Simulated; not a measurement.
System: AlNi₂, space group P-3m1 (No. 164).

Structure:
```
CELL_PARAMETERS angstrom
-1.98933 -3.44563 0.00000
1.98933 -3.44563 0.00000
0.00000 0.00000 9.81866
ATOMIC_POSITIONS crystal
Al 0.66667 0.66667 0.04747
Al 0.66667 0.66667 0.54747
Al 0.33333 0.33333 0.35753
Al 0.33333 0.33333 0.85753
Ni 0.66667 0.66667 0.29517
Ni 0.66667 0.66667 0.79517
Ni 0.33333 0.33333 0.10983
Ni 0.33333 0.33333 0.60983
Ni 0.00000 0.00000 0.20250
Ni 0.00000 0.00000 0.70250
Ni 0.00000 0.00000 0.95250
Ni 0.00000 0.00000 0.45250
```

Calculation: rigid slide of a crystal across a plane by tilting cell vector c, one fault a cell, unrelaxed, by plane-wave density functional theory with PAW datasets, free energies less that of the undisturbed cell; scalar-relativistic. Level: r2SCAN, no spin polarisation.

| setting | value |
| --- | --- |
| wave cutoff | 500 eV |
| k mesh | 14×14×5 |
| occupations | Gaussian |
| smearing width | 0.15 eV |
| k shift | (0, 0, 0) (mesh steps) |
| start | relaxed |
| height of the cut | 0 (fraction of cell vector c) |
| slip vector | (1, 0) (multiples of cell vectors a and b) |

The points at slip 0.6 and 0.8 follow from computed ones by symmetry.

Describe the result: the fault energy and shear traction against slip. The slip takes the values 0.0, 0.1, 0.2, 0.4, 0.6, 0.8.

The highest fault energy among the points, a lower bound to the barrier to rigid slip along this vector, is 10600 mJ/m² at slip 0.4; no local minimum, hence no metastable fault, shows among the points. The shear traction goes from 0 GPa at slip 0.0 to −68 GPa at 0.8, not monotonically, with a high of 105 GPa at 0.4 and a low of −105 GPa at 0.6.

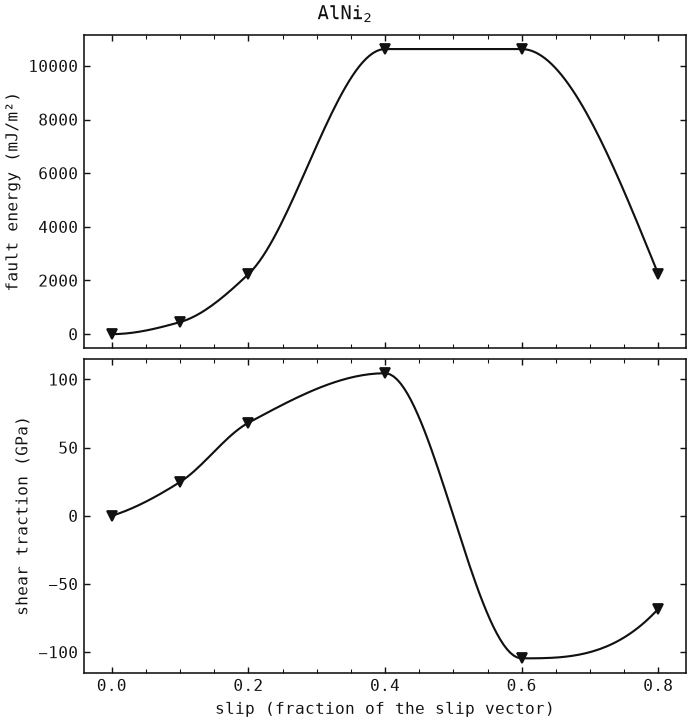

Keep in mind: atoms far too close at some points of the scan; no spin polarisation, a magnetic state may lie lower.

Time and hardware: 4 of the runs behind this (r2SCAN single point; inputs of 12 atoms) took 31 s to 5.5 min of wall time each, on 2 threads of AMD EPYC 9R45 (Zen 5). Launch command: `dft run input.yaml --threads 2 --pin off --max-ram 5120MiB --backend cpu --events-out ev --progress --plain --runs-dir out`. The hosts were shared, so the times are rough. The program was a development build.
